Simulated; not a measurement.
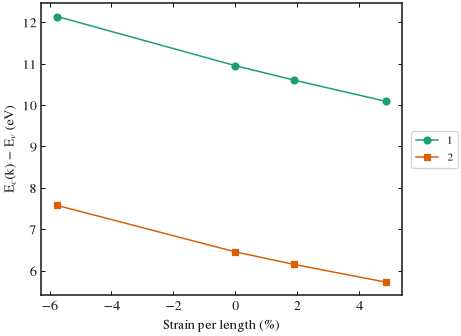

Lowest conduction level at each named k point, counted from the valence-band top at Γ. The names follow the standardised cell of this lattice; in reduced coordinates of the cell that was run, L is (0.5, 0.5, 0.5). The curves are numbered.

System: rocksalt NaF, space group Fm-3m (No. 225), 2 atoms in the primitive cell, relaxed with r2SCAN; unstrained, cubic a = 4.594 Å. All lengths are scaled by the strain listed; symmetry fixes the atoms. Points keep the names and reduced coordinates of the unstrained primitive cell. Level of theory: PBE, built-in PAW set, no spin polarisation, no spin-orbit coupling, 10×10×10 k mesh, 420 eV cutoff.

### Which curve belongs to which k point: L and Γ?

1 is L; 2 is Γ. Γ falls by 1.85 eV and L falls by 2.05 eV.

### Which of these conduction levels is lowest, and does that change?

The lowest is the one at Γ, over the whole range, so among these points the gap stays direct.

LDA, GGA and most meta-GGA functionals understate gaps.

Timing: 4 timed runs behind this (PBE single point; inputs of 2 atoms) took 0.39 to 0.76 s of wall time each, on 4 threads of Arm Neoverse N1 or Intel Xeon Platinum 8488C (Sapphire Rapids). The hosts were shared, and the program was a development build.
